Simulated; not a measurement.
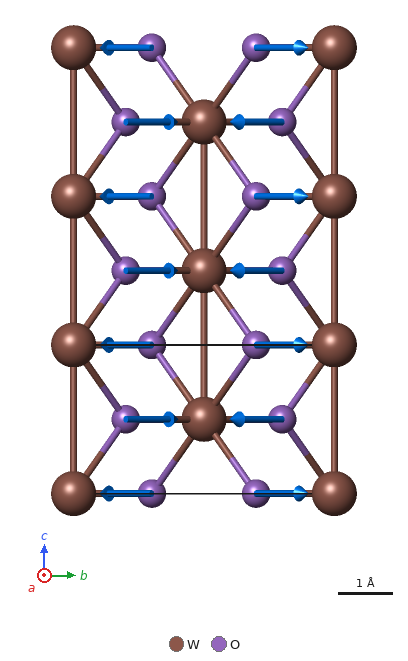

This is a relaxation of solid WO$_{2}$ (set up in P4_2/mnm) (coarse preliminary run). The starting structure is drawn; blue arrows show the displacements (the part carried along by the change of the cell is left out), magnified 10 times.

A ball-and-stick model of the cell of the calculation, repeated 1 × 1 × 3 with one cell outlined, seen along the a axis.

Computed with DFT PBE, scalar-relativistic, plane waves, PAW. Settings: plane-wave cutoff 420 eV; k-point mesh 4 × 4 × 8; occupations gaussian; smearing width 0.1 eV; no spin polarisation; cell and atoms relaxed; force threshold 0.05 eV/Å; at most 80 steps.

**What happened in the run?**

The energy falls by 176 meV per atom in 4 accepted moves (5 points after the start). Largest force component: 2.5 eV/Å at the start, 0.0034 eV/Å at the end. The pressure goes from 20.78 to 0.30 GPa. At 1 point the geometry stayed and the basis and grid were re-selected for the new cell (energy shift of 2.4 meV per atom at most each time). The largest moves relative to the cell, 0.14 Å, are those of O atoms. W stays in place. The drawn cell changes as follows: a = b 4.860 → 4.990 Å (+2.7 %), c 2.770 → 2.709 Å (−2.2 %); the volume changes by +3.1 %. Among the contacts that change: O–W 1.951 → 2.058 Å, O–W 2.062 → 1.979 Å, W–W 2.770 → 2.709 Å. Among the angles between lasting bonds that change: W–O–W 90.4° → 82.3°, W–O–W 134.8° → 138.9°. The space group stays P4_2/mnm (No. 136). Cost: 8.5 s on 2 threads of Intel(R) Xeon(R) Platinum 8488C (Sapphire Rapids), with other jobs on the host, peak memory 0.44 GiB.
